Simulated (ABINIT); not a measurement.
# Electronic-structure run, with input and output: ScAl3 (part 4 of 4)

The same run, continued: ScAl3 (Pm-3m, 4 atoms in the cell); Kohn-Sham DFT of a periodic cell, rPW86PBE, JTH PAW PBE v2.0, no spin polarisation (ABINIT 10.8.3); cutoff 544.23 eV, 7×7×7 k-mesh, fermi-dirac of 0.05 eV. The structure derives from a Materials Project entry.

Geometry of the input (Å; fractional positions):
```
4.0878  0.0000  0.0000
0.0000  4.0878  0.0000
0.0000  0.0000  4.0878
Sc 0.0000  0.0000  0.0000
Al 0.5000  0.5000  0.0000
Al 0.0000  0.5000  0.5000
Al 0.5000  0.0000  0.5000
```

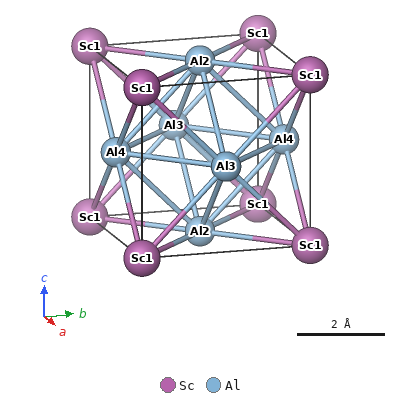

*The structure (ball-and-stick view of the cell of the calculation, seen slightly off an axis; atoms are numbered from 1 in the order of the input).*

The program's output, continued:
```
--- !ResultsGS
iteration_state: {dtset: 2, }
comment   : Summary of ground state results
lattice_vectors:
- [  7.7248349,   0.0000000,   0.0000000, ]
- [  0.0000000,   7.7248349,   0.0000000, ]
- [  0.0000000,   0.0000000,   7.7248349, ]
lattice_lengths: [   7.72483,    7.72483,    7.72483, ]
lattice_angles: [ 90.000,  90.000,  90.000, ] # degrees, (23, 13, 12)
lattice_volume:   4.6096464E+02
convergence: {deltae:  0.000E+00, res2:  0.000E+00, residm:  9.974E-13, diffor:  0.000E+00, }
etotal    :  -5.34992125E+01
entropy   :   0.00000000E+00
fermie    :   3.24133210E-01
cartesian_stress_tensor: null
pressure_GPa: null
xred      :
- [  0.0000E+00,   0.0000E+00,   0.0000E+00, Sc]
- [  5.0000E-01,   5.0000E-01,   0.0000E+00, Al]
- [  0.0000E+00,   5.0000E-01,   5.0000E-01, Al]
- [  5.0000E-01,   0.0000E+00,   5.0000E-01, Al]
cartesian_forces: null
force_length_stats: {min: null, max: null, mean: null, }
...

 Integrated electronic density in atomic spheres:
 ------------------------------------------------
 Atom  Sphere_radius  Integrated_density
    1        2.41051          9.33073852
    2        1.90363          0.76066361
    3        1.90363          0.76066361
    4        1.90363          0.76066361

================================================================================

 ----iterations are completed or convergence reached----

 Mean square residual over all n,k,spin=   52.788E-14; max=  99.736E-14
 reduced coordinates (array xred) for    4 atoms
       0.000000000000      0.000000000000      0.000000000000
       0.500000000000      0.500000000000      0.000000000000
       0.000000000000      0.500000000000      0.500000000000
       0.500000000000      0.000000000000      0.500000000000

 cartesian coordinates (angstrom) at end:
    1      0.00000000000000     0.00000000000000     0.00000000000000
    2      2.04390328500000     2.04390328500000     0.00000000000000
    3      0.00000000000000     2.04390328500000     2.04390328500000
    4      2.04390328500000     0.00000000000000     2.04390328500000
 length scales=  7.724834872986  7.724834872986  7.724834872986 bohr
              =  4.087806570000  4.087806570000  4.087806570000 angstroms
 Eigenvalues (   eV  ) for nkpt=  53  k points:
 kpt#   1, nband= 18, wtk=  1.00000, kpt=  0.0000  0.0000  0.0000 (reduced coord)
 -40.18330  -18.83455  -18.83455  -18.83455   -1.12516    6.27086    6.27086    7.09921
   7.09921    7.09921   10.20458   10.20458   10.20458   10.22061   13.61124   13.61124
  14.19246   14.19246
 kpt#   2, nband= 18, wtk=  1.00000, kpt=  0.0000  0.0625  0.0000 (reduced coord)
 -40.18326  -18.83577  -18.83445  -18.83445   -1.08916    5.89136    6.29938    7.10384
   7.10384    7.37727   10.18267   10.18267   10.21578   10.37803   13.20850   13.65579
  14.22733   14.22772
 kpt#   3, nband= 18, wtk=  1.00000, kpt=  0.0000  0.1250  0.0000 (reduced coord)
 -40.18312  -18.83926  -18.83418  -18.83418   -0.98159    5.21946    6.38406    7.11671
   7.11671    7.78679   10.12599   10.12599   10.24795   10.78847   12.57614   13.80288
  14.27531   14.27531
 kpt#   4, nband= 18, wtk=  1.00000, kpt=  0.0000  0.1875  0.0000 (reduced coord)
 -40.18291  -18.84446  -18.83377  -18.83377   -0.80374    4.49308    6.52198    7.13495
   7.13495    8.18251   10.05560   10.05560   10.29768   11.29235   11.91967   14.09754
  14.17345   14.17345
 kpt#   5, nband= 18, wtk=  1.00000, kpt=  0.0000  0.2500  0.0000 (reduced coord)
 -40.18267  -18.85060  -18.83328  -18.83328   -0.55803    3.76893    6.70696    7.15474
   7.15474    8.59085    9.99280    9.99280   10.35853   11.28378   11.69239   13.86654
  13.86654   14.60928
 kpt#   6, nband= 18, wtk=  1.00000, kpt=  0.0000  0.3125  0.0000 (reduced coord)
 -40.18242  -18.85672  -18.83279  -18.83279   -0.24874    3.07410    6.92688    7.17236
   7.17236    9.03428    9.95114    9.95114   10.42191   10.69944   11.83558   13.50207
  13.50207   14.62831
 kpt#   7, nband= 18, wtk=  1.00000, kpt=  0.0000  0.3750  0.0000 (reduced coord)
 -40.18222  -18.86190  -18.83238  -18.83238    0.11500    2.42929    7.15753    7.18540
   7.18540    9.51488    9.93284    9.93284   10.20217   10.47792   11.68245   13.19011
  13.19011   14.27232
 kpt#   8, nband= 18, wtk=  1.00000, kpt=  0.0000  0.4375  0.0000 (reduced coord)
 -40.18208  -18.86536  -18.83210  -18.83210    0.50283    1.87087    7.19301    7.19301
   7.35061    9.84675    9.92994    9.92994   10.00221   10.51647   11.32511   12.98351
  12.98351   14.10639
 kpt#   9, nband= 18, wtk=  1.00000, kpt=  0.0000  0.5000  0.0000 (reduced coord)
 -40.18203  -18.86658  -18.83201  -18.83201    0.74043    1.57611    7.19549    7.19549
   7.43040    9.71251    9.93081    9.93081   10.29952   10.53025   11.05730   12.91120
  12.91120   14.06200
 kpt#  10, nband= 18, wtk=  1.00000, kpt=  0.0625  0.5000  0.0000 (reduced coord)
 -40.18199  -18.86641  -18.83316  -18.83191    0.76922    1.61240    6.94702    7.22280
   7.36211    9.72482    9.87064    9.89331   10.37615   10.77794   11.07164   12.80833
  12.96044   14.22487
 kpt#  11, nband= 18, wtk=  1.00000, kpt=  0.1250  0.5000  0.0000 (reduced coord)
 -40.18186  -18.86593  -18.83644  -18.83165    0.85530    1.72044    6.38917    7.14449
   7.30407    9.40129    9.77480   10.10259   10.72284   11.10445   11.22594   12.51606
  13.13736   14.53778
 kpt#  12, nband= 18, wtk=  1.00000, kpt=  0.1875  0.5000  0.0000 (reduced coord)
 -40.18166  -18.86521  -18.84133  -18.83124    0.99774    1.89774    5.73819    6.77189
   7.43729    9.10027    9.77202   10.18401   11.14466   11.20380   11.73372   12.08514
  13.51353   14.52490
 kpt#  13, nband= 18, wtk=  1.00000, kpt=  0.2500  0.5000  0.0000 (reduced coord)
 -40.18143  -18.86436  -18.84711  -18.83077    1.19445    2.13957    5.08445    6.28394
   7.61792    8.84396    9.90724   10.23021   11.18782   11.58388   11.58718   12.27725
  14.09600   14.14775
 kpt#  14, nband= 18, wtk=  1.00000, kpt=  0.3125  0.5000  0.0000 (reduced coord)
 -40.18120  -18.86351  -18.85287  -18.83029    1.44077    2.43736    4.46630    5.74372
   7.83679    8.63990   10.16164   10.25973   11.07499   11.23157   11.86641   12.84610
  13.62833   14.57796
 kpt#  15, nband= 18, wtk=  1.00000, kpt=  0.3750  0.5000  0.0000 (reduced coord)
 -40.18100  -18.86279  -18.85774  -18.82989    1.72468    2.77314    3.91033    5.21137
   8.07352    8.49183   10.27586   10.49356   10.61285   11.27533   12.09045   13.07412
  13.42833   14.49696
 kpt#  16, nband= 18, wtk=  1.00000, kpt=  0.4375  0.5000  0.0000 (reduced coord)
 -40.18087  -18.86231  -18.86100  -18.82962    2.00748    3.09780    3.46217    4.76074
   8.28165    8.40216   10.26325   10.28262   10.82451   11.32903   12.26256   12.57608
  13.99164   14.25949
 kpt#  17, nband= 18, wtk=  1.00000, kpt=  0.5000  0.5000  0.0000 (reduced coord)
 -40.18083  -18.86214  -18.86214  -18.82953    2.15394    3.26028    3.26028    4.55507
   8.37217    8.37217   10.12470   10.28431   10.97630   11.38200   12.33287   12.33287
  14.15503   14.32726
 kpt#  18, nband= 18, wtk=  1.00000, kpt=  0.4545  0.4545  0.0000 (reduced coord)
 -40.18088  -18.86166  -18.86158  -18.82963    1.98319    3.28072    3.28894    4.78104
   8.28219    8.39796   10.27003   10.27147   10.84117   11.29944   12.41721   12.43987
  13.98166   14.27207
 kpt#  19, nband= 18, wtk=  1.00000, kpt=  0.4091  0.4091  0.0000 (reduced coord)
 -40.18102  -18.86025  -18.85995  -18.82992    1.58135    3.37487    3.37585    5.31013
   8.07724    8.47482   10.07874   10.64418   10.74423   11.11161   12.52489   12.69230
  13.42676   14.59937
 kpt#  20, nband= 18, wtk=  1.00000, kpt=  0.3636  0.3636  0.0000 (reduced coord)
 -40.18124  -18.85796  -18.85738  -18.83039    1.10355    3.51785    3.55849    5.95824
   7.84660    8.60089    9.67687   10.87522   10.89983   11.14031   12.54869   12.88828
  13.00027   15.05922
 kpt#  21, nband= 18, wtk=  1.00000, kpt=  0.3182  0.3182  0.0000 (reduced coord)
 -40.18154  -18.85491  -18.85408  -18.83098    0.62794    3.71749    3.81978    6.61896
   7.63456    8.77285    9.27406   10.59074   11.18433   11.63907   12.46931   12.51323
  13.28717   15.00670
 kpt#  22, nband= 18, wtk=  1.00000, kpt=  0.2727  0.2727  0.0000 (reduced coord)
 -40.18187  -18.85130  -18.85031  -18.83167    0.18804    3.97314    4.15045    7.17929
   7.45791    8.98509    9.00503   10.23138   11.52992   11.64869   12.46408   12.64869
  13.41997   14.65052
 kpt#  23, nband= 18, wtk=  1.00000, kpt=  0.2273  0.2273  0.0000 (reduced coord)
 -40.18223  -18.84738  -18.84638  -18.83238   -0.19985    4.28377    4.53995    7.32127
   7.45808    9.03415    9.22907    9.77382   11.28627   11.84970   12.41571   13.30294
  13.33436   14.39323
 kpt#  24, nband= 18, wtk=  1.00000, kpt=  0.1818  0.1818  0.0000 (reduced coord)
 -40.18257  -18.84345  -18.84261  -18.83307   -0.52638    4.64755    4.97309    7.22345
   7.42375    9.22432    9.35951    9.49150   10.92717   11.93537   12.34235   13.23612
  14.05359   14.15759
 kpt#  25, nband= 18, wtk=  1.00000, kpt=  0.1364  0.1364  0.0000 (reduced coord)
 -40.18287  -18.83989  -18.83931  -18.83367   -0.78557    5.06099    5.42428    7.15954
   7.28291    8.61804    9.73403    9.75234   10.62440   11.48034   12.50902   13.23980
  14.43363   14.47682
 kpt#  26, nband= 18, wtk=  1.00000, kpt=  0.0909  0.0909  0.0000 (reduced coord)
 -40.18310  -18.83704  -18.83674  -18.83415   -0.97337    5.51583    5.84636    7.12246
   7.16204    7.99959    9.98259   10.00974   10.39573   10.87865   12.85288   13.34373
  14.33776   14.60493
 kpt#  27, nband= 18, wtk=  1.00000, kpt=  0.0455  0.0455  0.0000 (reduced coord)
 -40.18325  -18.83519  -18.83511  -18.83445   -1.08709    5.98271    6.15765    7.10442
   7.10572    7.42484   10.14517   10.16003   10.25302   10.40384   13.29517   13.50658
  14.23332   14.33905
 kpt#  28, nband= 18, wtk=  1.00000, kpt=  0.0000  0.0000  0.0000 (reduced coord)
 -40.18330  -18.83455  -18.83455  -18.83455   -1.12516    6.27086    6.27086    7.09921
   7.09921    7.09921   10.20458   10.20458   10.20458   10.22061   13.61124   13.61124
  14.19246   14.19246
 kpt#  29, nband= 18, wtk=  1.00000, kpt=  0.0357  0.0357  0.0357 (reduced coord)
 -40.18326  -18.83494  -18.83486  -18.83486   -1.08990    6.08308    6.08308    6.97317
   7.32048    7.32048   10.15999   10.15999   10.22755   10.40486   13.40775   13.40775
  14.22202   14.39939
 kpt#  30, nband= 18, wtk=  1.00000, kpt=  0.0714  0.0714  0.0714 (reduced coord)
 -40.18312  -18.83607  -18.83579  -18.83579   -0.98457    5.75060    5.75060    6.66797
   7.74307    7.74307   10.03328   10.03328   10.28623   10.88884   13.11618   13.11618
  14.30983   14.65848
 kpt#  31, nband= 18, wtk=  1.00000, kpt=  0.1071  0.1071  0.1071 (reduced coord)
 -40.18289  -18.83785  -18.83726  -18.83726   -0.81052    5.42090    5.42090    6.29939
   8.17390    8.17390    9.86716    9.86716   10.37947   11.52928   12.90463   12.90463
  14.32200   14.47086
 kpt#  32, nband= 18, wtk=  1.00000, kpt=  0.1429  0.1429  0.1429 (reduced coord)
 -40.18259  -18.84012  -18.83921  -18.83921   -0.57003    5.12369    5.12369    5.93873
   8.44390    8.44390    9.80698    9.80698   10.49920   12.10937   12.79759   12.79759
  13.47862   14.59876
 kpt#  33, nband= 18, wtk=  1.00000, kpt=  0.1786  0.1786  0.1786 (reduced coord)
 -40.18224  -18.84271  -18.84151  -18.84151   -0.26632    4.86635    4.86635    5.62140
   8.36830    8.36830   10.03901   10.03901   10.62547   11.85276   12.78089   12.78089
  13.55742   14.44344
 kpt#  34, nband= 18, wtk=  1.00000, kpt=  0.2143  0.2143  0.2143 (reduced coord)
 -40.18185  -18.84543  -18.84403  -18.84403    0.09635    4.65051    4.65051    5.36527
   8.05567    8.05567   10.44915   10.44915   10.61960   11.13763   12.81992   12.81992
  14.23764   14.37746
 kpt#  35, nband= 18, wtk=  1.00000, kpt=  0.2500  0.2500  0.2500 (reduced coord)
 -40.18145  -18.84811  -18.84665  -18.84665    0.51266    4.47551    4.47551    5.17950
   7.66911    7.66911    9.92732   10.85388   10.85388   11.05310   12.86372   12.86372
  14.50336   14.50413
 kpt#  36, nband= 18, wtk=  1.00000, kpt=  0.2857  0.2857  0.2857 (reduced coord)
 -40.18105  -18.85060  -18.84923  -18.84923    0.97605    4.33941    4.33941    5.06765
   7.27765    7.27765    9.06029   11.13641   11.16580   11.16580   12.87499   12.87499
  14.52400   14.88858
 kpt#  37, nband= 18, wtk=  1.00000, kpt=  0.3214  0.3214  0.3214 (reduced coord)
 -40.18067  -18.85280  -18.85164  -18.85164    1.47873    4.23919    4.23919    5.02746
   6.91198    6.91198    8.22526   11.15342   11.36277   11.36277   12.86468   12.86468
  13.93292   15.51729
 kpt#  38, nband= 18, wtk=  1.00000, kpt=  0.3571  0.3571  0.3571 (reduced coord)
 -40.18034  -18.85463  -18.85377  -18.85377    2.01176    4.17078    4.17078    5.04665
   6.58962    6.58962    7.45091   11.02336   11.46275   11.46275   12.85877   12.85877
  13.40280   16.32697
 kpt#  39, nband= 18, wtk=  1.00000, kpt=  0.3929  0.3929  0.3929 (reduced coord)
 -40.18006  -18.85607  -18.85552  -18.85552    2.56538    4.12886    4.12886    5.08943
   6.32305    6.32305    6.76502   10.71756   11.49873   11.49873   12.86617   12.86617
  13.08639   17.26049
 kpt#  40, nband= 18, wtk=  1.00000, kpt=  0.4286  0.4286  0.4286 (reduced coord)
 -40.17986  -18.85709  -18.85683  -18.85683    3.12898    4.10689    4.10689    5.05687
   6.12267    6.12267    6.24050   10.33070   11.50189   11.50189   12.88118   12.88118
  12.95205   18.25176
 kpt#  41, nband= 18, wtk=  1.00000, kpt=  0.4643  0.4643  0.4643 (reduced coord)
 -40.17973  -18.85770  -18.85763  -18.85763    3.68634    4.09775    4.09775    4.78958
   5.99725    5.99772    5.99772   10.01681   11.49520   11.49520   12.89467   12.89467
  12.90881   19.22255
 kpt#  42, nband= 18, wtk=  1.00000, kpt=  0.5000  0.5000  0.5000 (reduced coord)
 -40.17969  -18.85790  -18.85790  -18.85790    4.09552    4.09552    4.09552    4.44791
   5.95519    5.95519    5.95519    9.89670   11.49172   11.49172   12.90009   12.90009
  12.90009   19.81502
 kpt#  43, nband= 18, wtk=  1.00000, kpt=  0.4545  0.5000  0.4545 (reduced coord)
 -40.17973  -18.85808  -18.85745  -18.85738    3.68543    4.03287    4.12995    4.82261
   5.96078    5.97110    6.06681   10.02592   11.49171   11.49988   12.88802   12.90192
  12.90747   19.11096
 kpt#  44, nband= 18, wtk=  1.00000, kpt=  0.4091  0.5000  0.4091 (reduced coord)
 -40.17987  -18.85858  -18.85612  -18.85585    3.15923    3.84556    4.23302    5.20816
   6.01192    6.01912    6.43449   10.35810   11.49509   11.51971   12.85119   12.90602
  12.94832   18.04839
 kpt#  45, nband= 18, wtk=  1.00000, kpt=  0.3636  0.5000  0.3636 (reduced coord)
 -40.18008  -18.85937  -18.85397  -18.85344    2.66588    3.55252    4.40390    5.47199
   6.09991    6.16058    7.03596   10.74807   11.51319   11.53541   12.78626   12.90559
  13.08753   16.87234
 kpt#  46, nband= 18, wtk=  1.00000, kpt=  0.3182  0.5000  0.3182 (reduced coord)
 -40.18036  -18.86040  -18.85111  -18.85034    2.22142    3.19775    4.64109    5.69102
   6.21417    6.42372    7.76640   11.01676   11.51945   11.55392   12.68444   12.88662
  13.43625   15.80045
 kpt#  47, nband= 18, wtk=  1.00000, kpt=  0.2727  0.5000  0.2727 (reduced coord)
 -40.18068  -18.86158  -18.84771  -18.84680    1.83178    2.82758    4.94215    5.91452
   6.36204    6.79334    8.54801   11.11172   11.43605   11.57236   12.52297   12.82576
  14.04647   14.82190
 kpt#  48, nband= 18, wtk=  1.00000, kpt=  0.2273  0.5000  0.2273 (reduced coord)
 -40.18101  -18.86281  -18.84403  -18.84312    1.49983    2.47649    5.30288    6.15769
   6.54209    7.25484    9.31832   11.11704   11.25385   11.52599   12.24474   12.69999
  14.00849   14.81924
 kpt#  49, nband= 18, wtk=  1.00000, kpt=  0.1818  0.5000  0.1818 (reduced coord)
 -40.18133  -18.86400  -18.84035  -18.83958    1.22710    2.16728    5.71610    6.41966
   6.74962    7.79204    9.98552   10.97150   11.08845   11.42805   11.76940   12.53999
  13.45757   15.36286
 kpt#  50, nband= 18, wtk=  1.00000, kpt=  0.1364  0.5000  0.1364 (reduced coord)
 -40.18162  -18.86505  -18.83701  -18.83648    1.01442    1.91475    6.16799    6.68830
   6.97381    8.38488   10.39566   10.62767   11.04239   11.12857   11.29594   12.48552
  13.16034   15.36836
 kpt#  51, nband= 18, wtk=  1.00000, kpt=  0.0909  0.5000  0.0909 (reduced coord)
 -40.18184  -18.86587  -18.83434  -18.83406    0.86227    1.72847    6.62824    6.93767
   7.19209    9.00319   10.28781   10.46127   10.46746   10.95602   11.15347   12.63419
  13.00873   14.72853
 kpt#  52, nband= 18, wtk=  1.00000, kpt=  0.0455  0.5000  0.0455 (reduced coord)
 -40.18198  -18.86640  -18.83261  -18.83253    0.77090    1.61447    7.02316    7.12433
   7.36310    9.58933    9.93353   10.02952   10.35879   10.74192   11.07546   12.83085
  12.93412   14.24323
 kpt#  53, nband= 18, wtk=  1.00000, kpt=  0.0000  0.5000  0.0000 (reduced coord)
 -40.18203  -18.86658  -18.83201  -18.83201    0.74043    1.57611    7.19549    7.19549
   7.43040    9.71251    9.93081    9.93081   10.29952   10.53025   11.05730   12.91120
  12.91120   14.06200

== END DATASET(S) ==============================================================
================================================================================

 -outvars: echo values of variables after computation  --------
            acell      7.7248348730E+00  7.7248348730E+00  7.7248348730E+00 Bohr
           etotal1    -5.3499212529E+01
            fcart1    -0.0000000000E+00 -0.0000000000E+00 -0.0000000000E+00
                      -0.0000000000E+00 -0.0000000000E+00 -0.0000000000E+00
                      -0.0000000000E+00 -0.0000000000E+00 -0.0000000000E+00
                      -0.0000000000E+00 -0.0000000000E+00 -0.0000000000E+00
           strten1    -4.9675536914E-05 -4.9675536914E-05 -4.9675536914E-05
                       0.0000000000E+00  0.0000000000E+00  0.0000000000E+00
           xangst      0.0000000000E+00  0.0000000000E+00  0.0000000000E+00
                       2.0439032850E+00  2.0439032850E+00  0.0000000000E+00
                       0.0000000000E+00  2.0439032850E+00  2.0439032850E+00
                       2.0439032850E+00  0.0000000000E+00  2.0439032850E+00
             xred      0.0000000000E+00  0.0000000000E+00  0.0000000000E+00
                       5.0000000000E-01  5.0000000000E-01  0.0000000000E+00
                       0.0000000000E+00  5.0000000000E-01  5.0000000000E-01
                       5.0000000000E-01  0.0000000000E+00  5.0000000000E-01
 Calculation completed.
```

Results in brief:

| quantity | value |
| --- | --- |
| outcome | converged |
| space group (tolerance 0.01 Å) | Pm-3m (221) |
| electrons treated | 20 |
| free energy | −1455.7877 eV |
| Fermi energy | 8.820 eV |
| gap on the k-point mesh | none (metallic) |
| pressure | 1.46 GPa |
| largest force (length of the vector) | under 0.001 eV/Å |
| wall time | 77 s |
| peak memory | 0.15 GiB |

Hardware: one thread of Arm Neoverse V1. The host was shared with other jobs.
